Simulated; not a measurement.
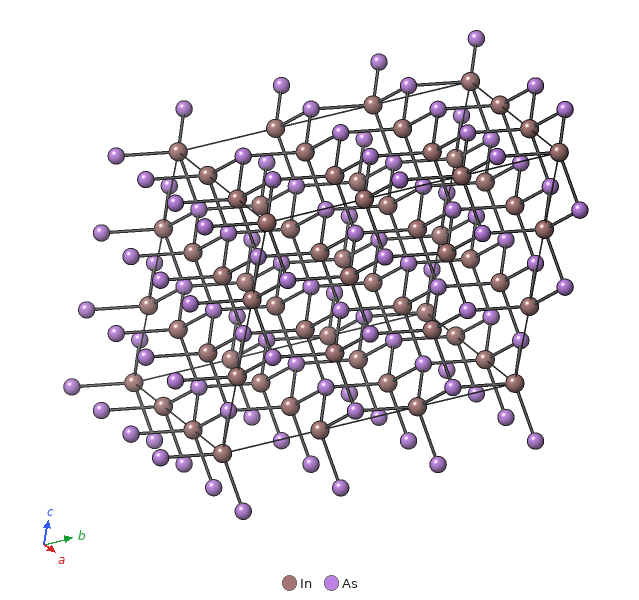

Shown here is a ball-and-stick view of the crystal, taken slightly off an axis. Thin lines show the simulation cell, with boundary atoms drawn in all their periodic places. Some atoms of the next cells are drawn as well.

Cell: a = 12.804 Å, b = 12.804 Å, c = 12.804 Å, α = 60.00°, β = 60.00°, γ = 60.00°.

The composition is In27As26.

> Identify the Bravais lattice.

Face-centred cubic.

> What are the neighbours of As?

Each As has four In in a tetrahedral arrangement at about 2.6 Å.

> In how many dimensions do the bonds extend?

The bonds build a three-dimensional framework.

Provenance: a structure as deposited in the Crystallography Open Database, repeated into a supercell with a point defect put in. Earlier steps of the study, as a rule a relaxation of our own, may have changed the cell and positions, so they can lie some per cent off the listed ones. It was run through an electronic-structure code as a DFT input.

At this level of theory the run's own cell isn't at rest (compressed, at 4 GPa), so its distances can differ from those at equilibrium, the more so the softer the solid.

The run behind this (53 atoms in its input) took 1.8 min (wall time) on 4 threads of Arm Neoverse V2, with a peak memory of 6.2 GiB. Launch command: `dft run input.yaml --threads 4 --pin off --max-ram 8192MiB --backend cpu --events-out ev --progress --plain --runs-dir out`. The host was shared, and the program was a development build.
